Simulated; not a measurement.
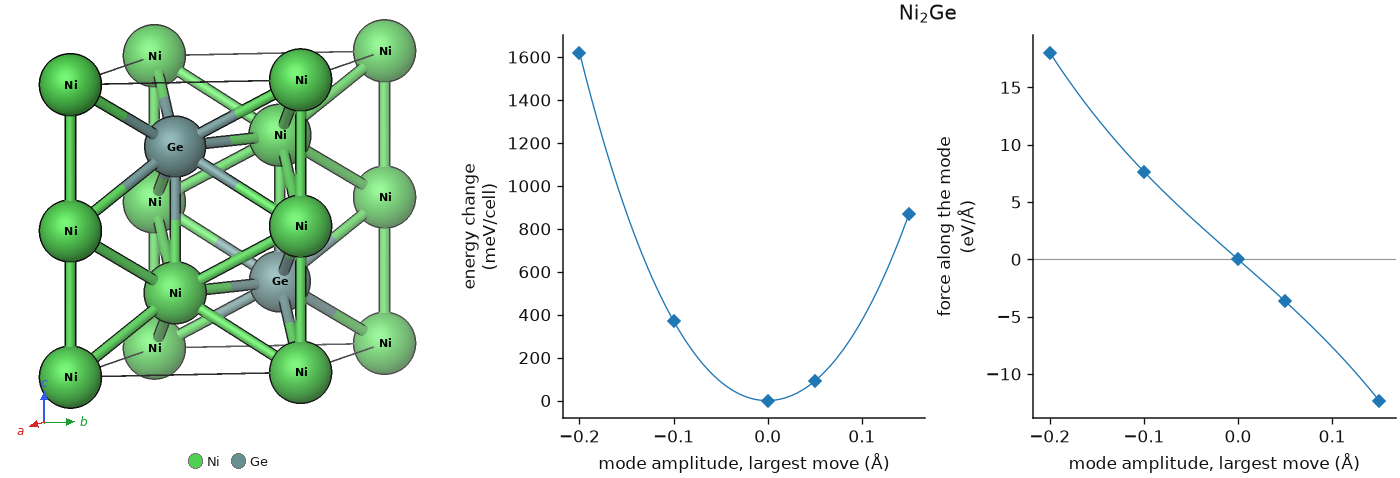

Plotted: energy change and force along the mode against mode amplitude for Ni₂Ge, space group P6_3/mmc (No. 194). The cell is drawn beside the plot.

The given structure:
```xyz
6
Lattice="3.9781 0.0000 0.0000 -1.9891 3.4452 0.0000 0.0000 0.0000 5.0374" Properties=species:S:1:pos:R:3 pbc="T T T"
Ni    1.9891    1.1484    1.2593
Ni    0.0000    2.2968    3.7780
Ni    0.0000    0.0000    0.0000
Ni    0.0000    0.0000    2.5187
Ge    1.9891    1.1484    3.7780
Ge    0.0000    2.2968    1.2593
```

Displacement pattern for amplitude 1 (x, y, z for each atom, in the order of the cell):
```tsv
atom	x	y	z
Ni1	-1.00	0.00	0.00
Ni2	1.00	0.00	0.00
Ni3	0.00	0.00	0.00
Ni4	0.00	0.00	0.00
Ge5	-0.85	0.00	0.00
Ge6	0.85	0.00	0.00
```

Computed with an electronic-structure code: a normal mode of the cell frozen into a crystal at growing amplitude, by plane-wave density functional theory with PAW datasets, free energies less that of the undisturbed cell; scalar-relativistic. Level: r2SCAN, no spin polarisation.

wave cutoff 500 eV; k mesh 12×12×10; occupations Gaussian; smearing width 0.15 eV; k shift (0, 0, 0) (mesh steps); start relaxed.

Q: Is the starting structure at a minimum along this coordinate?

A: Yes: the energy rises on both sides of the starting structure, which is therefore a minimum along this path.

Q: Read off the course of the force along the mode.

A: It falls from 18.0 eV/Å at mode amplitude −0.20 Å to −12.3 eV/Å at 0.15 Å, and changes sign near 0.00 Å.

Limits of the calculation: no spin polarisation, a magnetic state may lie lower.

The computed values:

```tsv
mode amplitude, largest move (Å)	energy change (meV/cell)	force along the mode (eV/Å)
-0.20	1621.0	18.0
-0.10	371.1	7.6
0.00	0.0	0.0
0.05	90.7	-3.7
0.15	866.9	-12.3
```

Timing: 5 of the runs behind this (r2SCAN single point; inputs of 6 atoms) took 65 s to 1.7 min of wall time each (median 74 s), on 1 to 2 threads of Intel Xeon Platinum 8259CL (Skylake/Cascade Lake) or virtual AMD Turin (Zen 5). Launch command of the longest: `dft run input.yaml --threads 2 --pin off --max-ram 5120MiB --backend cpu --events-out ev --progress --plain --runs-dir out`. The hosts were shared, so the times are rough. The program was a development build.
